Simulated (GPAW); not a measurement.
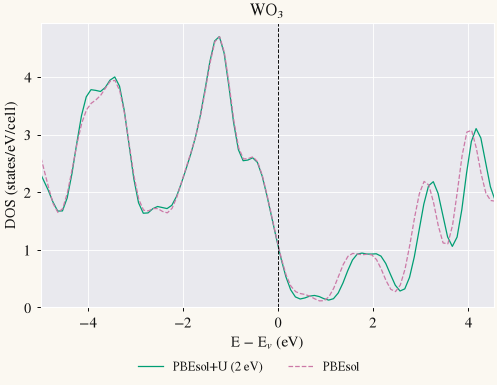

Total densities of states of WO₃, space group Pm-3m, 4 atoms in the cell (cubic a = 3.806 Å), by two methods on the same cell. The DOS curves are built from the levels of the k mesh with Gaussians 0.55 eV wide, which also blur the band edges; ripples of that width can come from the mesh. Each is counted from its own valence-band top.

**How do the methods compare?**

PBEsol+U (2 eV) gives a gap of 0.72 eV and PBEsol gives a gap of 0.53 eV.

Settings. PBEsol+U (2 eV): W d U = 2 eV, PAW data sets generated in the run's folder for this functional, no spin polarisation, no spin-orbit coupling, 7×7×7 k mesh, 800 eV cutoff, Fermi-Dirac smearing of 0.05 eV (GPAW 26.7.0). PBEsol: PAW data sets generated in the run's folder for this functional, no spin polarisation, no spin-orbit coupling, 7×7×7 k mesh, 800 eV cutoff, Fermi-Dirac smearing of 0.05 eV (GPAW 26.7.0).

Gaps are the smallest over all k points computed. Spin-orbit coupling is left out, which matters for W. The usual form of WO3 is monoclinic. LDA, GGA and most meta-GGA functionals understate gaps.

Wall times with 4 atoms in the input: PBEsol band structure, 56 s on one thread of Intel Xeon 6975P-C (Granite Rapids); PBEsol+U band structure, 64 s on one thread of Arm Neoverse V2. The times give a sense of scale, and aren't a controlled comparison. The hosts were shared, so the times are rough.
